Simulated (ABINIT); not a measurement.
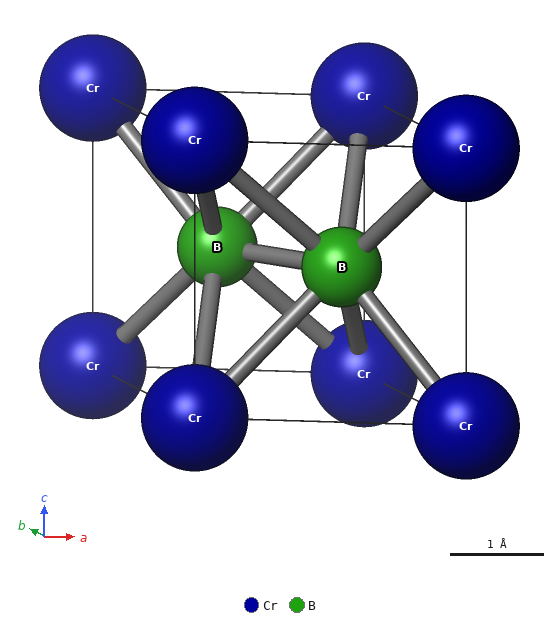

*The structure as given in the input (ball-and-stick view of the cell of the calculation, seen slightly off an axis).*

## CrB$_{2}$: single-point calculation (part 1 of 2)

- system: CrB$_{2}$ (P6/mmm, 3 atoms in the cell)
- method: Kohn-Sham DFT of a periodic cell, PBE, PseudoDojo NC SR PBE v0.5 standard, spin-polarised (ABINIT 10.8.3)

The structure derives from an entry of the Crystallography Open Database.

Input file
```
# Pseudopotentials
pp_dirpath "./"
pseudos "Cr.upf, B.upf"

# Structure
acell 5.6124865901 5.6124865901 5.8014592026
rprim
     1.0000000000     0.0000000000     0.0000000000
    -0.5000000000     0.8660254038     0.0000000000
     0.0000000000     0.0000000000     1.0000000000
ntypat 2
znucl 24 5
natom 3
typat 1 2 2
xred
     0.0000000000     0.0000000000     0.0000000000
     0.6666666667     0.3333333333     0.5000000000
     0.3333333333     0.6666666667     0.5000000000

# Plane-wave basis
ecut 47.0

# k points
kptopt 1
ngkpt 4 4 4
nshiftk 1
shiftk 0.0 0.0 0.0

# Exchange and correlation
ixc 11

# Bands and occupations
nband 15
occopt 6
tsmear 0.05 eV

# Spin
nsppol 2
spinat
     0.0000000000     0.0000000000     3.0000000000
     0.0000000000     0.0000000000     0.0000000000
     0.0000000000     0.0000000000     0.0000000000

# SCF cycle
nstep 100
tolvrs 1.0e-10

# Output
iomode 3
prtwf 0
prtden 0
prteig 0
prtebands 0
prtvol 2
```

Hardware: 1 thread of Arm Neoverse V1, 24 GiB of memory available, shared host.

Command:
```bash
abinit run.abi > log 2>&1
```

The program's output
```
.Version 10.8.3 of ABINIT
 Symmetries : space group P6/m m m (#191); Bravais hP (primitive hexag.)
================================================================================
 Values of the parameters that define the memory need of the present run
     intxc =       0    ionmov =       0      iscf =       7    lmnmax =       6
     lnmax =       6     mgfft =      36  mpssoang =       3    mqgrid =    3001
     natom =       3  nloc_mem =       1    nspden =       2   nspinor =       1
    nsppol =       2      nsym =      24    n1xccc =    2501    ntypat =       2
    occopt =       6   xclevel =       2
       mpw =        2451          nfft =       46656          nkpt =          12
================================================================================
================================================================================

--------------------------------------------------------------------------------
------------- Echo of variables that govern the present computation ------------
--------------------------------------------------------------------------------
 -outvars: echo values of preprocessed input variables --------
            acell      5.6124865901E+00  5.6124865901E+00  5.8014592026E+00 Bohr
              amu      5.19961000E+01  1.08110000E+01
             ecut      4.70000000E+01 Hartree
              ixc          11
         kptrlatt        4    0    0      0    4    0      0    0    4
          kptrlen      2.24499464E+01
            natom           3
            nband          15
            ngfft          36      36      36
             nkpt          12
           nspden           2
           nsppol           2
            nstep         100
             nsym          24
           ntypat           2
           occopt           6
           prtden           0
        prtebands           0
           prteig           0
           prtvol           2
            prtwf           0
            rprim      1.0000000000E+00  0.0000000000E+00  0.0000000000E+00
                      -5.0000000000E-01  8.6602540380E-01  0.0000000000E+00
                       0.0000000000E+00  0.0000000000E+00  1.0000000000E+00
          spgroup         191
           spinat      0.0000000000E+00  0.0000000000E+00  3.0000000000E+00
                       0.0000000000E+00  0.0000000000E+00  0.0000000000E+00
                       0.0000000000E+00  0.0000000000E+00  0.0000000000E+00
           tolvrs      1.00000000E-10
           tsmear      1.83746611E-03 Hartree
            typat      1  2  2
           xangst      0.0000000000E+00  0.0000000000E+00  0.0000000000E+00
                       1.4849999990E+00  8.5736514917E-01  1.5349999990E+00
                      -3.2189443817E-17  1.7147302983E+00  1.5349999990E+00
            xcart      0.0000000000E+00  0.0000000000E+00  0.0000000000E+00
                       2.8062432950E+00  1.6201853218E+00  2.9007296013E+00
                      -6.0829232960E-17  3.2403706437E+00  2.9007296013E+00
             xred      0.0000000000E+00  0.0000000000E+00  0.0000000000E+00
                       6.6666666667E-01  3.3333333333E-01  5.0000000000E-01
                       3.3333333333E-01  6.6666666667E-01  5.0000000000E-01
            znucl       24.00000    5.00000

================================================================================

 chkinp: Checking input parameters for consistency.

================================================================================
== DATASET  1 ==================================================================

--- !DatasetInfo
iteration_state: {dtset: 1, }
dimensions: {natom: 3, nkpt: 12, mband: 15, nsppol: 2, nspinor: 1, nspden: 2, mpw: 2451, }
cutoff_energies: {ecut:  47.0, pawecutdg:  -1.0, }
electrons: {nelect:   2.00000000E+01, charge:   0.00000000E+00, occopt:   6.00000000E+00, tsmear:   1.83746611E-03, }
meta: {optdriver: 0, ionmov: 0, optcell: 0, iscf: 7, paral_kgb: 0, }
...

 Exchange-correlation functional for the present dataset will be:
  GGA: Perdew-Burke-Ernzerhof functional - ixc=11
  J.P.Perdew, K.Burke, M.Ernzerhof, PRL 77, 3865 (1996)

 Real(R)+Recip(G) space primitive vectors, cartesian coordinates (Bohr,Bohr^-1):
 R(1)=  5.6124866  0.0000000  0.0000000  G(1)=  0.1781741  0.1028689  0.0000000
 R(2)= -2.8062433  4.8605560  0.0000000  G(2)=  0.0000000  0.2057378  0.0000000
 R(3)=  0.0000000  0.0000000  5.8014592  G(3)=  0.0000000  0.0000000  0.1723704
 Unit cell volume ucvol=  1.5826268E+02 bohr^3
 Angles (23,13,12)=  9.00000000E+01  9.00000000E+01  1.20000000E+02 degrees

 getcut: wavevector=  0.0000  0.0000  0.0000  ngfft=  36  36  36
         ecut(hartree)=     47.000   => boxcut(ratio)=   2.01072

--- Pseudopotential description ------------------------------------------------
- pspini: atom type   1  psp file is ./Cr.upf
12 -101130 2 -1 1638                          pspcod,pspxc,lmax,lloc,mmax
     nproj     2     2     2

- pspini: atom type   2  psp file is ./B.upf
12 -101130 1 -1 1534                          pspcod,pspxc,lmax,lloc,mmax
     nproj     2     2     0

   4.79448543E+02                                ecore*ucvol(ha*bohr**3)
--------------------------------------------------------------------------------

================================================================================

--- !BeginCycle
iteration_state: {dtset: 1, }
solver: {iscf: 7, nstep: 100, nline: 4, wfoptalg: 0, }
tolerances: {tolvrs: 1.00E-10, }
...

     iter   Etot(hartree)      deltaE(h)  residm     vres2   difmagsph maxmagsph
 ETOT  1  -93.719614254752    -9.372E+01 2.320E-01 1.201E+04 9.074E-01 9.074E-01
 ETOT  2  -84.638573306042     9.081E+00 1.827E-01 9.616E+04 7.564E-01 1.510E-01
 ETOT  3  -94.876787400655    -1.024E+01 5.127E-01 3.167E+02 8.218E-01 9.728E-01
 ETOT  4  -94.914838855439    -3.805E-02 3.243E-02 5.429E+01 1.927E-02 9.921E-01
 ETOT  5  -94.922340828465    -7.502E-03 1.952E-03 6.134E-01 7.983E-02 1.072E+00
 ETOT  6  -94.922310688173     3.014E-05 1.604E-03 1.253E+00 3.841E-02 1.110E+00
 ETOT  7  -94.922453053344    -1.424E-04 3.811E-03 2.961E-02 1.502E-03 1.111E+00
 ETOT  8  -94.922475490706    -2.244E-05 4.445E-03 4.383E-02 3.076E-02 1.142E+00
 ETOT  9  -94.922482405221    -6.915E-06 4.304E-03 1.632E-02 1.068E-02 1.152E+00
 ETOT 10  -94.922488961251    -6.556E-06 2.882E-03 2.894E-03 1.714E-02 1.169E+00
 ETOT 11  -94.922490892882    -1.932E-06 1.348E-03 3.403E-03 1.014E-02 1.179E+00
 ETOT 12  -94.922493117265    -2.224E-06 2.233E-03 1.183E-04 1.768E-02 1.197E+00
 ETOT 13  -94.922493387541    -2.703E-07 4.665E-04 3.489E-05 5.709E-03 1.203E+00
 ETOT 14  -94.922493460813    -7.327E-08 2.671E-03 4.553E-06 4.345E-03 1.207E+00
 ETOT 15  -94.922493462179    -1.366E-09 3.420E-04 2.449E-07 4.805E-04 1.208E+00
 ETOT 16  -94.922493462212    -3.311E-11 1.828E-03 4.117E-09 1.854E-05 1.208E+00
 ETOT 17  -94.922493462213    -7.674E-13 1.649E-04 2.186E-09 1.165E-05 1.208E+00
 ETOT 18  -94.922493462214    -4.690E-13 8.162E-04 2.852E-10 6.658E-06 1.208E+00
 ETOT 19  -94.922493462215    -1.293E-12 6.198E-05 3.489E-11 6.781E-06 1.208E+00

 At SCF step   19       vres2   =  3.49E-11 < tolvrs=  1.00E-10 =>converged.

 Cartesian components of stress tensor (hartree/bohr^3)
  sigma(1 1)=  6.43681773E-05  sigma(3 2)=  0.00000000E+00
  sigma(2 2)=  6.43681766E-05  sigma(3 1)=  0.00000000E+00
  sigma(3 3)=  3.26403453E-04  sigma(2 1)=  0.00000000E+00

--- !ResultsGS
iteration_state: {dtset: 1, }
comment   : Summary of ground state results
lattice_vectors:
- [  5.6124866,   0.0000000,   0.0000000, ]
- [ -2.8062433,   4.8605560,   0.0000000, ]
- [  0.0000000,   0.0000000,   5.8014592, ]
lattice_lengths: [   5.61249,    5.61249,    5.80146, ]
lattice_angles: [ 90.000,  90.000, 120.000, ] # degrees, (23, 13, 12)
lattice_volume:   1.5826268E+02
convergence: {deltae: -1.293E-12, res2:  3.489E-11, residm:  6.198E-05, diffor: null, }
etotal    :  -9.49224935E+01
entropy   :   0.00000000E+00
fermie    :   4.59007092E-01
cartesian_stress_tensor: # hartree/bohr^3
- [  6.43681773E-05,   0.00000000E+00,   0.00000000E+00, ]
- [  0.00000000E+00,   6.43681766E-05,   0.00000000E+00, ]
- [  0.00000000E+00,   0.00000000E+00,   3.26403453E-04, ]
pressure_GPa:  -4.4636E+00
xred      :
- [  0.0000E+00,   0.0000E+00,   0.0000E+00, Cr]
- [  6.6667E-01,   3.3333E-01,   5.0000E-01,  B]
- [  3.3333E-01,   6.6667E-01,   5.0000E-01,  B]
cartesian_forces: # hartree/bohr
- [ -0.00000000E+00,  -0.00000000E+00,  -0.00000000E+00, ]
- [  7.19639641E-29,   4.15484140E-29,  -0.00000000E+00, ]
- [ -7.19639641E-29,  -4.15484140E-29,  -0.00000000E+00, ]
force_length_stats: {min:   0.00000000E+00, max:   8.30968281E-29, mean:   5.53978854E-29, }
...

 Integrated electronic and magnetization densities in atomic spheres:
 ------------------------------------------------------------------------------------------------------------
 Radius=ratsph(iatom), smearing ratsm=  0.0000. Diff(up-dn)=approximate z local magnetic moment.
    Atom    Radius    up_density   dn_density  Total(up+dn)  Diff(up-dn)
    1 Cr   2.00000     6.541463     5.333757     11.875220     1.207706
    2  B   2.00000     1.431938     1.456742      2.888680    -0.024804
    3  B   2.00000     1.431938     1.456742      2.888680    -0.024804
 ------------------------------------------------------------------------------------------------------------
  Sum:                 9.405338     8.247241     17.652579     1.158097
 Total magnetization (from the atomic spheres):                1.158097
 Total magnetization (exact up - dn):                          1.256117

================================================================================

 ----iterations are completed or convergence reached----

 Mean square residual over all n,k,spin=   18.326E-08; max=  61.976E-06
   0.0000  0.0000  0.0000    1  2.06740E-14 kpt; spin; max resid(k); each band:
  1.26E-14 8.63E-16 2.57E-16 2.14E-16 4.38E-16 2.15E-15 2.13E-15 2.07E-14
  1.04E-15 1.04E-15 7.76E-16 2.34E-15 3.41E-15 1.48E-16 1.11E-16
   0.2500  0.0000  0.0000    1  6.19762E-05 kpt; spin; max resid(k); each band:
  1.38E-14 6.53E-16 3.51E-16 2.32E-16 1.11E-15 2.48E-15 1.19E-15 1.75E-14
  1.79E-14 1.58E-15 7.46E-15 1.23E-15 1.96E-14 1.98E-10 6.20E-05
   0.5000  0.0000  0.0000    1  9.52722E-07 kpt; spin; max resid(k); each band:
  1.78E-14 3.89E-16 1.19E-16 1.84E-16 2.90E-15 7.38E-17 2.20E-14 5.75E-17
  1.04E-14 2.00E-15 1.00E-16 1.42E-14 5.00E-16 1.01E-09 9.53E-07
   0.2500  0.2500  0.0000    1  4.08724E-11 kpt; spin; max resid(k); each band:
  1.71E-14 3.02E-16 5.25E-16 2.56E-16 1.02E-15 3.74E-16 4.72E-15 1.94E-14
  1.51E-14 1.45E-14 1.88E-15 9.72E-15 2.05E-14 1.70E-14 4.09E-11
   0.0000  0.0000  0.2500    1  4.55925E-08 kpt; spin; max resid(k); each band:
  1.54E-14 9.32E-16 1.95E-16 2.47E-16 6.66E-16 5.16E-15 1.88E-15 1.88E-15
  1.92E-14 8.56E-15 7.69E-15 2.08E-15 2.06E-15 4.56E-08 8.46E-15
   0.2500  0.0000  0.2500    1  1.76982E-14 kpt; spin; max resid(k); each band:
  1.69E-14 7.88E-16 2.92E-16 2.36E-16 1.84E-15 8.71E-15 5.83E-15 1.24E-14
  1.17E-14 9.33E-15 1.77E-14 1.63E-14 1.60E-14 3.54E-15 7.01E-15
   0.5000  0.0000  0.2500    1  1.96252E-14 kpt; spin; max resid(k); each band:
  1.84E-14 6.86E-16 3.93E-16 1.81E-16 5.07E-15 2.58E-15 1.26E-14 1.56E-14
  7.40E-15 1.90E-14 4.40E-17 1.44E-14 3.30E-15 1.96E-14 5.94E-15
   0.2500  0.2500  0.2500    1  6.57596E-14 kpt; spin; max resid(k); each band:
  1.76E-14 6.19E-16 3.74E-16 2.43E-16 3.12E-15 5.58E-15 7.52E-15 1.24E-14
  1.25E-14 1.84E-14 9.48E-15 1.36E-14 1.69E-14 1.20E-14 6.58E-14
   0.0000  0.0000  0.5000    1  9.07346E-11 kpt; spin; max resid(k); each band:
  1.77E-14 1.10E-15 2.41E-16 2.21E-16 1.10E-15 1.71E-15 1.32E-14 1.43E-14
  6.08E-16 5.60E-16 1.05E-17 1.66E-17 1.87E-14 2.49E-16 9.07E-11
   0.2500  0.0000  0.5000    1  2.07707E-14 kpt; spin; max resid(k); each band:
  1.80E-14 1.05E-15 3.05E-16 2.40E-16 3.96E-15 1.61E-15 1.21E-14 1.65E-14
  2.18E-15 4.85E-16 1.86E-14 1.97E-14 2.08E-14 4.20E-15 1.12E-14
   0.5000  0.0000  0.5000    1  1.85518E-14 kpt; spin; max resid(k); each band:
  1.85E-14 9.95E-16 3.57E-16 1.96E-16 9.85E-15 2.40E-15 1.66E-14 2.19E-15
  2.09E-16 1.86E-14 8.54E-17 1.08E-14 1.76E-14 2.87E-15 2.12E-15
   0.2500  0.2500  0.5000    1  1.88869E-14 kpt; spin; max resid(k); each band:
  1.85E-14 8.91E-16 3.04E-16 2.33E-16 6.88E-15 1.17E-14 5.99E-15 1.62E-15
  2.23E-15 1.89E-14 8.28E-16 1.37E-14 1.27E-14 3.03E-15 7.67E-16
   0.0000  0.0000  0.0000    2  2.83143E-14 kpt; spin; max resid(k); each band:
  7.95E-15 6.33E-16 6.33E-16 3.68E-16 9.43E-16 2.55E-14 2.55E-14 1.12E-16
  8.81E-15 1.22E-15 1.29E-15 2.83E-14 2.82E-14 7.62E-16 7.66E-16
   0.2500  0.0000  0.0000    2  1.54926E-06 kpt; spin; max resid(k); each band:
  8.87E-15 8.12E-16 4.21E-16 3.44E-16 1.96E-15 1.27E-14 1.29E-14 1.40E-14
  1.52E-14 2.08E-15 2.20E-14 1.56E-14 1.71E-14 2.48E-10 1.55E-06
   0.5000  0.0000  0.0000    2  1.41929E-06 kpt; spin; max resid(k); each band:
  1.29E-14 1.20E-15 6.14E-16 3.28E-16 5.39E-15 1.23E-15 6.09E-16 1.90E-14
  2.04E-14 2.24E-15 2.40E-15 2.21E-14 8.89E-17 2.70E-08 1.42E-06
   0.2500  0.2500  0.0000    2  4.18895E-11 kpt; spin; max resid(k); each band:
  1.31E-14 1.43E-15 6.68E-16 3.31E-16 4.06E-15 7.35E-15 2.30E-15 1.70E-14
  1.44E-14 2.23E-14 2.74E-14 2.08E-14 1.82E-14 1.96E-14 4.19E-11
   0.0000  0.0000  0.2500    2  6.66689E-10 kpt; spin; max resid(k); each band:
  1.08E-14 2.67E-16 2.77E-16 1.88E-16 1.03E-15 1.84E-15 2.40E-14 2.40E-14
  1.29E-14 1.15E-14 1.19E-14 2.51E-14 2.49E-14 6.67E-10 1.26E-14
```
